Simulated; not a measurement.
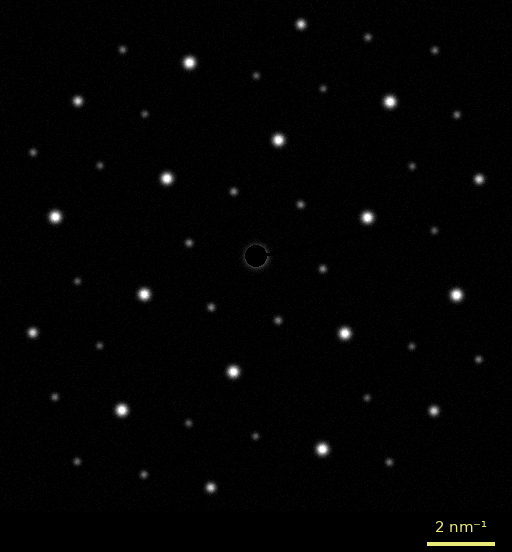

The pattern is a kinematic simulation for 200 kV electrons (no multiple scattering; isotropic B = 0.5 Å²).

**Read the repeat vectors of the pattern off the scale bar.**

The spots form a hexagonal net with both shortest vectors at d = 4.85 Å, 60.0° apart.

**What is the point symmetry of the pattern, intensities included?**

6mm. Such a pattern arises along the three- or sixfold axis of a trigonal, hexagonal or cubic crystal.

**What was simulated?**

This cannot be fixed from one zone alone; the pattern is [001] of SrBi₂O₆, space group P-31m (No. 162), a = 5.60 Å, c = 5.40 Å (hexagonal axes). The net vectors are 1 -1 0 and 1 0 0. Structure: the end point of a relaxation (final pressure about 1.6 GPa) with DFT, PAW plane waves, pbe.

Timing: the run behind this (9 atoms in its input) took 75 s (wall time) on 2 threads of Arm Neoverse N1. The host was shared, so the time is rough. The program was a development build.
